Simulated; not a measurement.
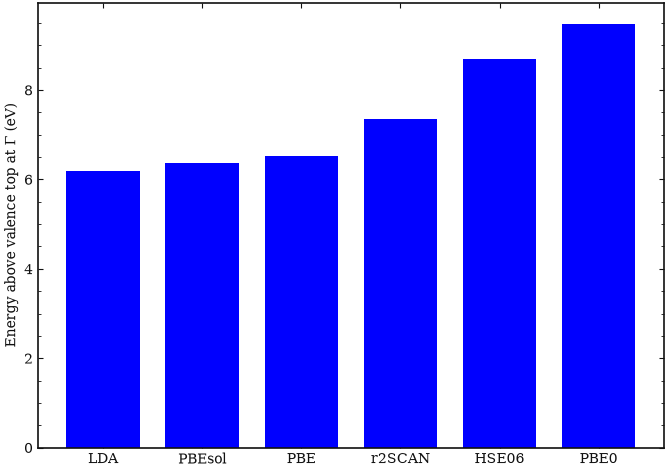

Lowest conduction level at Γ, counted from the valence-band top at Γ, by several methods on one cell of rocksalt NaF, space group Fm-3m, 2 atoms in the primitive cell, volume scaled by a factor 0.96; cubic a = 4.577 Å. All runs are without spin-orbit coupling and carry no moments. The cell is at 4 GPa in PBE.

How do the methods rank at Γ?

From low to high: LDA 6.18, PBEsol 6.37, PBE 6.52, r2SCAN 7.35, HSE06 8.70, PBE0 9.47 eV.

| method | program | Γ (eV) |
| --- | --- | --- |
| LDA | unnamed code | 6.18 |
| PBEsol | LAPW | 6.37 |
| PBE | unnamed code | 6.52 |
| r2SCAN | unnamed code | 7.35 |
| HSE06 | unnamed code | 8.70 |
| PBE0 | unnamed code | 9.47 |

Settings. LDA: built-in PAW, 10×10×10 k mesh, 420 eV cutoff, Fermi-Dirac smearing of 0.05 eV. PBEsol: all-electron LAPW, 10×10×10 k mesh, Fermi-Dirac smearing of 0.05 eV. PBE: built-in PAW, 10×10×10 k mesh, 420 eV cutoff, Fermi-Dirac smearing of 0.05 eV. r2SCAN: built-in PAW, 10×10×10 k mesh, 500 eV cutoff, Fermi-Dirac smearing of 0.05 eV. HSE06: built-in PAW, 6×6×6 k mesh, 420 eV cutoff, Fermi-Dirac smearing of 0.05 eV. PBE0: built-in PAW, 6×6×6 k mesh, 420 eV cutoff, Fermi-Dirac smearing of 0.05 eV.

These are six of the 9 methods that were run on this cell. The runs come from different bases and meshes, which adds differences of its own. LDA, r2SCAN, HSE06 and PBE0: the PAW data sets were made with another functional. LDA, GGA and most meta-GGA functionals understate gaps.

Run times: 6 timed runs behind this (inputs of 2 atoms) took 0.71 to 9.3 s of wall time each (median 3.6 s), on 1 to 2 threads of various AMD EPYC, Arm Neoverse and Intel Xeon processors, plus one NVIDIA H100 GPU for 2 of the runs. For example: PBE single point, 0.71 s on one thread; HSE06 single point, 9.3 s on one NVIDIA H100 GPU, with 2 threads. The times give a sense of scale, and aren't a controlled comparison. The hosts were shared with other jobs. The program was a development build.
